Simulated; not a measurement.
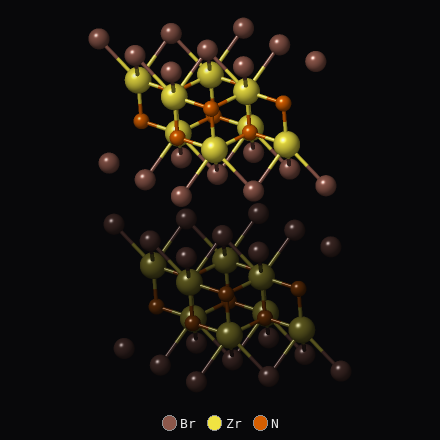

The system is a bilayer of two ZrBrN sheets (12 atoms in the cell); the picture shows the structure at the first grid point; the lower layer is drawn fainter. The upper layer of a bilayer is slid over the lower one; relaxed at each slide: nothing; the origin of the map has Br7 above Br6; the distance between the facing planes is held at 3.23 Å. Places are given modulo a cell vector. The map is drawn in real space over the plane of the slide. The grid has 6 × 6 points; 10 points were computed and 26 follow by symmetry. Energies are in meV/Å², from the lowest grid point. At a held distance the lowest stacking need not be the one that binds best once the distance relaxes. These are results of an electronic-structure code, DFT PBE+D3(BJ), scalar-relativistic, plane waves, PAW, not measurements. Settings: cutoff 420 eV, k-mesh 9×9×1, gaussian smearing 0.05 eV, no spin polarisation.

Its coordinates:

```yaml
crystal:
  lattice:
    - [3.63482, 0.00000, 0.00000]
    - [-1.81741, 3.14785, 0.00000]
    - [0.00000, 0.00000, 30.63563]
  atoms:
    - { symbol: Br, position: [0.00000, 0.00000, 0.14689] }
    - { symbol: Zr, position: [0.66667, 0.33334, 0.21167] }
    - { symbol: N, position: [0.33334, 0.66668, 0.22579] }
    - { symbol: N, position: [0.66667, 0.33334, 0.28237] }
    - { symbol: Zr, position: [0.33334, 0.66668, 0.29649] }
    - { symbol: Br, position: [0.00000, 0.00000, 0.36127] }
    - { symbol: Br, position: [0.00000, 0.00000, 0.46671] }
    - { symbol: Zr, position: [0.66667, 0.33334, 0.53148] }
    - { symbol: N, position: [0.33334, 0.66668, 0.54560] }
    - { symbol: N, position: [0.66667, 0.33334, 0.60219] }
    - { symbol: Zr, position: [0.33334, 0.66668, 0.61631] }
    - { symbol: Br, position: [0.00000, 0.00000, 0.68109] }
```

Range: slide of the upper layer along the first cell vector from 0.000 to 0.833; slide of the upper layer along the second cell vector from 0.000 to 0.833.

> What will the energy surface look like?

The lowest grid point is at (4/6, 2/6) of the cell vectors. A higher local minimum lies near (2/6, 4/6) of the cell vectors (0.07 meV/Å² above the lowest at that grid point). The highest grid point, (0/6, 0/6) of the cell vectors, lies 9.6 meV/Å² above the lowest. On the interpolated surface the easiest way out of the lowest well to the well at (2/6, 4/6) of the cell vectors passes a barrier of about 0.94 meV/Å². Facing atoms of the upper layer at the lowest point: Br above N of a deeper plane, the Zr behind them above Zr; at the highest: Br above Br, the Zr behind them above N.

| second ↓, first → | 0/6 | 1/6 | 2/6 | 3/6 | 4/6 | 5/6 |
| --- | --- | --- | --- | --- | --- | --- |
| 5/6 | 7.3 | 4.1 | 1.0 | 1.0 | 4.1 | 7.3 |
| 4/6 | 3.0 | 1.0 | 0.1 | 1.0 | 3.0 | 4.0 |
| 3/6 | 0.9 | 1.0 | 1.0 | 0.9 | 1.0 | 1.0 |
| 2/6 | 3.0 | 4.1 | 3.0 | 1.0 | 0.0 | 1.0 |
| 1/6 | 7.3 | 7.3 | 4.0 | 1.0 | 1.0 | 4.0 |
| 0/6 | 9.6 | 7.3 | 3.0 | 0.9 | 3.0 | 7.3 |

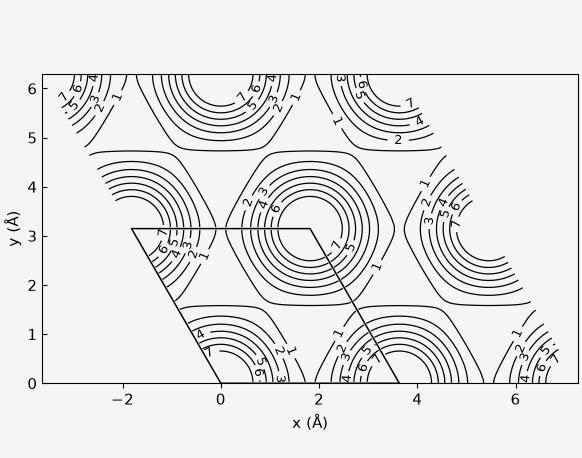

Drawn: contour lines labelled in meV/Å² (none above 7), the outline of one cell of the 2 × 2 shown. Between grid points the surface is interpolated.

Time for the 10 points that were run: 22 min on 1 thread of Arm Neoverse N1 (shared host).
